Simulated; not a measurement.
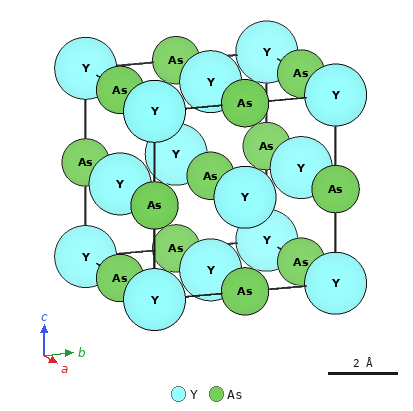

A spheres-only rendering, viewed slightly off an axis. One conventional unit cell is framed, with atoms on its boundary repeated.

**Determine the stoichiometry.**

YAs. The cell holds 4 Y, 4 As, counting shared atoms by their share.

**What are the crystal system and the lattice centring?**

Face-centred cubic.

**State the space group and its number.**

Fm-3m (No. 225), with Y on 4a and As on 4b.

**To which structure type does it belong?**

Rock salt (NaCl type).

It goes back to a structure as deposited in the Crystallography Open Database. The cell was then strained or its atoms displaced on purpose. An electronic-structure calculation with the program was run on it.

At this level of theory the cell isn't at rest (compressed, at 7 GPa), so its distances can differ from those at equilibrium, the more so the softer the solid.

The PBE single point behind this (2 atoms in its input) took 4.2 s of wall time on one thread (processor not recorded). The program was a development build.
